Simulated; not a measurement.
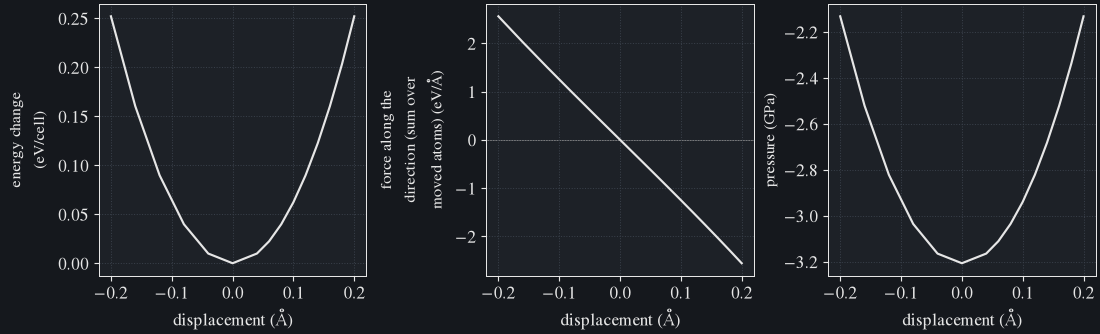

Plotted: energy change, force along the direction (sum over moved atoms) and pressure against displacement for Mo, space group Im-3m (No. 229).

Starting cell:
```xyz
8
Lattice="-3.1420 -3.1420 3.1420 -3.1420 3.1420 -3.1420 3.1420 -3.1420 -3.1420" Properties=species:S:1:pos:R:3 pbc="T T T"
Mo   -1.5710   -1.5710   -1.5710
Mo    0.0000    0.0000   -3.1420
Mo    0.0000   -3.1420    0.0000
Mo    1.5710   -1.5710   -1.5710
Mo   -3.1420    0.0000    0.0000
Mo   -1.5710    1.5710   -1.5710
Mo   -1.5710   -1.5710    1.5710
Mo    0.0000    0.0000    0.0000
```

Computed with an electronic-structure code: one atom of a crystal moved along a line, all else fixed, by plane-wave density functional theory with PAW datasets, free energies less that of the undisturbed cell, pressure positive in compression; scalar-relativistic. Level: PBEsol, no spin polarisation.

- wave cutoff: 420 eV
- k mesh: 12×12×12
- occupations: Gaussian
- smearing width: 0.15 eV
- k shift: (0, 0, 0) (mesh steps)
- start: as given
- moved atom: 1
- direction: (1, 0, 0) (Cartesian unit vector)

The points at displacement −0.16, −0.08, 0.04, 0.12 and 0.2 follow from computed ones by symmetry.

Q: Does the undistorted structure sit at the bottom of the curve?

A: Yes: the energy rises on both sides of the starting structure, which is therefore a minimum along this path.

Q: Read off the course of the force along the direction (sum over moved atoms).

A: It falls from 2.56 eV/Å at displacement −0.20 Å to −2.56 eV/Å at 0.20 Å, and changes sign near 0.00 Å.

Limits of the calculation: reference crystal is not relaxed.

The computed values:

```
displacement (Å)  energy change (eV/cell)  force along the direction (sum over moved atoms) (eV/Å)  pressure (GPa)
           -0.20                   0.2521                                                     2.56          -2.132
           -0.16                   0.1604                                                     2.03          -2.521
           -0.12                   0.0898                                                     1.51          -2.822
           -0.08                   0.0398                                                     1.00          -3.036
           -0.04                   0.0099                                                     0.50          -3.165
            0.00                   0.0000                                                     0.00          -3.207
            0.04                   0.0099                                                    -0.50          -3.165
            0.06                   0.0224                                                    -0.75          -3.111
            0.08                   0.0398                                                    -1.00          -3.036
            0.10                   0.0623                                                    -1.25          -2.940
            0.12                   0.0898                                                    -1.51          -2.822
            0.14                   0.1225                                                    -1.76          -2.682
            0.16                   0.1604                                                    -2.03          -2.521
            0.18                   0.2036                                                    -2.29          -2.337
            0.20                   0.2521                                                    -2.56          -2.132
```

Cost: 10 of the runs behind this (PBEsol single point; inputs of 8 atoms) took 5.2 to 16 s of wall time each (median 13 s), on 2 threads of AMD EPYC 9R45 (Zen 5). Launch command: `dft run input.yaml --threads 2 --pin off --max-ram 5120MiB --backend cpu --events-out ev --progress --plain --runs-dir out`. The hosts were shared, and the program was a development build.
